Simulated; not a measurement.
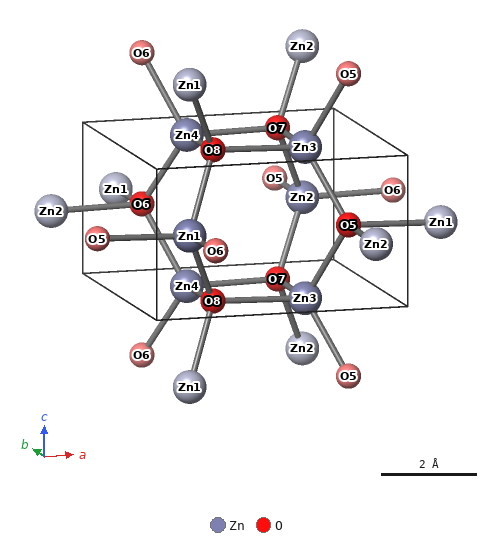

Fig. 1: The structure as given in the input (ball-and-stick view of the cell of the calculation, seen slightly off an axis; neighbours outside the cell are drawn fainter; atoms are numbered from 1 in the order of the input).

**Mending a single-point calculation on ZnO**

System: ZnO (Cm, 8 atoms in the cell).
Method of run 1: DFT, PBEsol, plane waves, PAW.

The structure derives from a Materials Project entry. Text and figures count atoms from 1; the logs count them from 0 in places.

The input, run 1:
```yaml
crystal:
  lattice:
    - [5.5134901101, 0.0, 0.0]
    - [0.0, 5.5134901101, 0.0]
    - [0.0, 0.0, 3.2424998536]
  atoms:
    - { symbol: Zn, position: [0.1864619827, 0.1864619827, 0.4838652345] }
    - { symbol: Zn, position: [0.8223086285, 0.8223086285, 0.4838652345] }
    - { symbol: Zn, position: [0.6864619827, 0.3223086285, -0.0161347655] }
    - { symbol: Zn, position: [0.3223086285, 0.6864619827, -0.0161347655] }
    - { symbol: O, position: [0.8179728436, 0.1820271564, 0.5] }
    - { symbol: O, position: [0.1820271564, 0.8179728436, 0.5] }
    - { symbol: O, position: [0.6820271564, 0.6820271564, 0.0] }
    - { symbol: O, position: [0.3179728436, 0.3179728436, 0.0] }
basis:
  ecutwfc: 420
kpoints:
  mp_grid: { grid: [6, 6, 8] }
hamiltonian:
  xc: pbesol
scf:
  occupations: { method: gaussian, width: 0.05 }
  max_iter: 100
output:
  forces: true
  eigenvalues: true
  stress: true
magnetization:
  spin_polarized: "yes please"
```

Command:
```bash
dft run input.yaml --threads 2 --pin off --max-ram 5120MiB --backend cpu --events-out ev --progress --plain --runs-dir out
```

Hardware: 2 threads of Intel Xeon @ 2.70GHz, 189 GiB of memory available, shared host.

Output (run 1):
```
Error: YAML parse error: error: line 29 column 19: invalid boolean (strict mode expects true/false)
  --> <input>:29:19
   |
27 |   stress: true
28 | magnetization:
29 |   spin_polarized: "yes please"
   |                   ^ invalid boolean (strict mode expects true/false)
```

Question: What should be changed in this input?

Answer: This input holds a deliberate fault: a value of the wrong type (`magnetization.spin_polarized`). The program refused the input: “YAML parse error: error: line 29 column 19: invalid boolean (strict mode expects true/false) --> <input>:29:19 | 27 | stress: true 28 | magnetization: 29 | spin_polarized: "yes please" | ^ invalid boolean (strict mode expects true/false)”

A run of the same system that converges differs from this input as follows (lines with − go, lines with + come):
```diff
-  max_iter: 100
-magnetization:
-  spin_polarized: "yes please"
```

Output, shortened to warnings, some set-up lines, iterations and results (run 2):
```
Basis set: ecut = 420 eV, 1919 PW (Γ), exchange–correlation on 80×80×48 points (8 copies of the dense FFT grid, shifted against one another)
Symmetry: 2 space group operations
k-points: 89 of 288 (time reversal used)
Initial density: superposition of atomic densities (neutral atoms: chi_scale 0, normalization atom), corrected by the library's trained network
[...]
SCF iter   1: F=—  HF=-15368.253551 eV  |F-HF|=—  |Δ(HF+E_count)|=         —  Δρ=1.53e-2  dr2=1.88e-1  ethr=1.77e-3  ⟨swp⟩=6.2  Hψ=15104  notcnv=0  defer=2
SCF iter   2: F=—  HF=-15368.204871 eV  |F-HF|=—  |Δ(HF+E_count)|=   4.87e-2  Δρ=2.10e-3  dr2=1.80e-3  ethr=2.61e-4  ⟨swp⟩=2.7  Hψ=8225  notcnv=0  defer=245
SCF iter   3: F=—  HF=-15368.204919 eV  |F-HF|=—  |Δ(HF+E_count)|=   4.77e-5  Δρ=1.05e-3  dr2=7.60e-4  ethr=2.50e-6  ⟨swp⟩=1.9  Hψ=6552  notcnv=0  defer=156
SCF iter   4: F=—  HF=-15368.205038 eV  |F-HF|=—  |Δ(HF+E_count)|=   1.19e-4  Δρ=7.42e-4  dr2=3.34e-4  ethr=1.06e-6  ⟨swp⟩=2.5  Hψ=6781  notcnv=0  defer=156
SCF iter   5: F=—  HF=-15368.204953 eV  |F-HF|=—  |Δ(HF+E_count)|=   8.54e-5  Δρ=1.57e-4  dr2=3.18e-5  ethr=4.64e-7  ⟨swp⟩=2.0  Hψ=6146  notcnv=0  defer=156
SCF iter   6: F=—  HF=-15368.204977 eV  |F-HF|=—  |Δ(HF+E_count)|=   2.40e-5  Δρ=2.62e-5  dr2=1.00e-6  ethr=4.42e-8  ⟨swp⟩=2.0  Hψ=6348  notcnv=0  defer=156
SCF iter   7: F=—  HF=-15368.204978 eV  |F-HF|=—  |Δ(HF+E_count)|=   9.40e-7  Δρ=1.54e-5  dr2=2.16e-7  ethr=1.39e-10  ⟨swp⟩=8.4  Hψ=17366  notcnv=0
SCF iter   8: F=-15368.204978 eV  HF=-15368.204978 eV  |F-HF|=2.77e-8  |Δ(HF+E_count)|=   4.08e-8  Δρ=8.66e-6  dr2=6.82e-8  ethr=1.39e-10  ⟨swp⟩=4.3  Hψ=13826  notcnv=0
SCF 1 converged in 8 iterations: F = -15368.204978 eV  dr2 = 6.82e-8
SCF converged after 8 iterations
Free energy (F): -15368.204978 eV
Harris-Foulkes:  -15368.204978 eV  (|F-HF|=2.77e-8)
Internal energy: -15368.204978 eV  (E = F + TS)
E sigma→0 (E₀):  -15368.204978 eV
Fermi energy:    7.083506 eV
--- Per-component energies (eV) ---
  E_band       = 87.971906
  E_kinetic    = 1221.410441
  E_local      = -8307.704456  (includes V_loc(G=0)·N_el)
  E_nonlocal   = 2676.063136
  E_hartree    = 3415.307225
  E_xc         = -829.874499
  E_vxc        = -578.809961  (∫ρ·V_xc dr)
  E_paw        = -7788.859995  (= ΣΔE_a)
  E_vpaw       = -1753.619532  (= ΣTr[D̂ρ^β])
  E_aug_tail   = 0.008250  (compensation charges beyond the density's cutoff)
  E_ewald      = -5757.885650
  E_core_change = 3.330571  (= ΣΔE_core)
  E_smearing   = -0.000000  (= −TS)
  E_closure    = -0.000000  (closes the sum)
  Σ components = -15368.204978   (vs F -15368.204978, Δ=0.00e0)
--- Forces (eV/Å), atoms counted from 1 ---
  atom   1  Zn    -0.23212541    -0.23212541     0.56861544
  atom   2  Zn    -0.14686089    -0.14686089     0.40271200
  atom   3  Zn    -0.14002495    -0.06552809     0.47957241
  atom   4  Zn    -0.06552809    -0.14002495     0.47957241
  atom   5  O      0.14556479     0.07094540    -0.47985354
  atom   6  O      0.07094540     0.14556479    -0.47985354
  atom   7  O      0.13921738     0.13921738    -0.39794856
  atom   8  O      0.22881989     0.22881989    -0.57282628
  max |Σ_I F_I| component: 9.66e-6 eV/Å
--- Stress (GPa, compression-positive) ---
        0.203703      -0.027973      -0.082513
       -0.027973       0.203703      -0.082513
       -0.082513      -0.082513       0.558386
  P = ⅓ Tr σ = 0.3219 GPa (3.219 kbar)
```

The two runs side by side:

| quantity | run 1 | run 2 |
| --- | --- | --- |
| outcome | refused | converged |
| free energy per atom (eV) | – | −1921.0256 |
| gap on the mesh (eV) | – | 0.73 |
| pressure (GPa) | – | 0.32 |
| volume per atom (Å³) | – | 12.32 |
| largest force (eV/Å) | – | 0.658 |
| SCF iterations | – | 8 |
| irreducible k-points | – | 89 |
| plane waves at Γ | – | 1919 |
